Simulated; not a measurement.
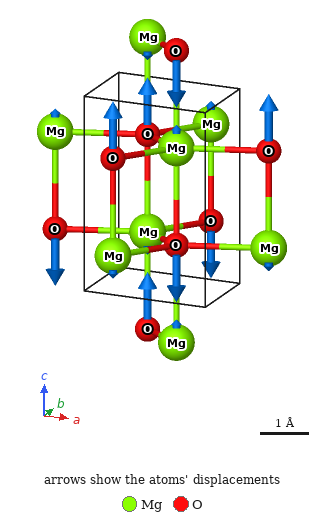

One vibrational mode of a crystal of MgO relaxed at 7 GPa at the zone centre. The blue arrows are the displacements of the atoms (eigenvector over the root of the mass), of arbitrary overall length and sign. The picture is a ball-and-stick view of the cell of the calculation, seen slightly off an axis.

Level of theory: DFT PBEsol, scalar-relativistic, plane waves, PAW.

Input
```yaml
crystal:
  lattice:
    - [3.4353081984, 0.0, 0.0]
    - [-1.7176540992, 2.9750641697, 0.0]
    - [0.0, 0.0, 4.1325902751]
  atoms:
    - { symbol: Mg, position: [0.6666666667, 0.3333333333, 0.75] }
    - { symbol: Mg, position: [0.3333333333, 0.6666666667, 0.25] }
    - { symbol: O, position: [0.6666666667, 0.3333333333, 0.25] }
    - { symbol: O, position: [0.3333333333, 0.6666666667, 0.75] }
basis:
  ecutwfc: 420
kpoints:
  mp_grid: { grid: [12, 12, 6] }
hamiltonian:
  xc: pbesol
scf:
  occupations: { method: fixed }
output:
  eigenvalues: true
phonons:
  method: dfpt
  dielectric: true
  rigid_motions: translations
  eigenvectors: true
```

Command:
```bash
dft run input.yaml --threads 1 --pin off --max-ram 3072MiB --backend cpu --events-out ev --progress --plain --runs-dir out
```

Frequencies are those without the non-analytic (LO–TO) term.

**Give the symmetry, activity and frequency of this mode.**

This is the B₁g mode at 568 cm⁻¹, the highest optical level, silent by symmetry (neither infrared- nor Raman-active). All motion is along c; atoms of one kind move against one another, with no net shift of any sublattice; it stretches the Mg–O bonds (2.07 Å); the kinetic energy is shared as O 95 %, Mg 5 %.

Cost: the PBEsol phonon run behind this took 3.7 min on one thread of Arm Neoverse V1, with a peak memory of 1.2 GiB. The host was shared, and the program was a development build.
